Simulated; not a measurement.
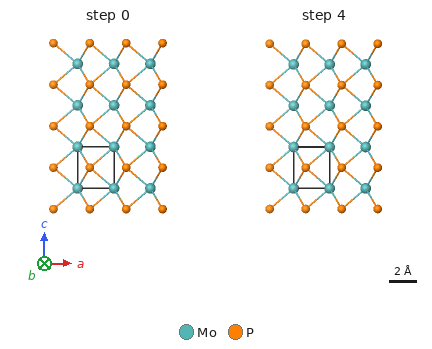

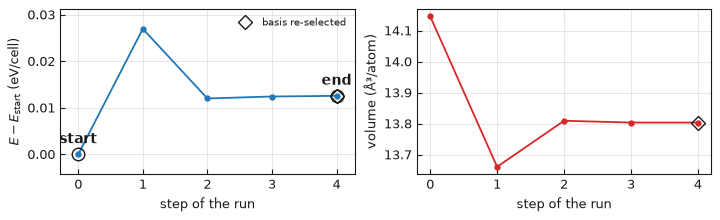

First and last geometry of a relaxation of a crystal of MoP (set up in P-6m2), with the history of the run. The picture is a ball-and-stick view of the cell of the calculation, repeated 2 × 1 × 3 with one cell outlined, seen along the b axis.

Case: relaxed at 6 GPa.

Computed with DFT PBEsol, scalar-relativistic, plane waves, PAW.

Input file:
```yaml
crystal:
  lattice:
    - [3.2094579021, 0.0, 0.0]
    - [-1.6047289511, 2.7794720756, 0.0]
    - [0.0, 0.0, 3.1715487539]
  atoms:
    - { symbol: Mo, position: [0.0, 0.0, 0.0] }
    - { symbol: P, position: [0.3333333333, 0.6666666667, 0.5] }
basis:
  ecutwfc: 420
kpoints:
  mp_grid: { grid: [18, 18, 14] }
hamiltonian:
  xc: pbesol
scf:
  occupations: { method: fermi_dirac, width: 0.15 }
output:
  forces: true
  stress: true
  eigenvalues: true
relax:
  adjacent_minimum: "off"
  f_tol: 0.001
  max_steps: 60
  cell: { stress_tol: 0.02, p_target: 6.0 }
```

Run as
```bash
dft run input.yaml --threads 1 --pin off --max-ram 3072MiB --backend cpu --events-out ev --progress --plain --runs-dir out
```

**Read the history and describe the run.**

It converged. After 3 accepted moves (4 points after the start) the energy has risen by 12.6 meV per cell of the calculation. With the target pressure of 6 GPa, the enthalpy E + pV changes by −13.1 meV per cell of the calculation. All forces vanish by symmetry, so only the cell relaxes. Pressure: 0.00 GPa at the start and 5.99 GPa at the end. The SCF was repeated once at an unchanged geometry on a basis and grid sized afresh for the cell, which shifted the energy by 0.1 meV per cell of the calculation at most. The atoms keep their places relative to the cell (all moves are under 0.005 Å). Cell: a = b 3.209 → 3.178 Å (−1.0 %), c 3.172 → 3.157 Å (−0.5 %). Volume −2.4 %. Some distances before and after: Mo1–P2 2.439 → 2.420 Å. The space group stays P-6m2 (No. 187).

The PBEsol cell relaxation behind this (2 atoms in its input) needed 62 s of wall time on one thread of Intel Xeon at 2.7 GHz, with a peak memory of 0.48 GiB. The host was shared with other jobs. The program was a development build.
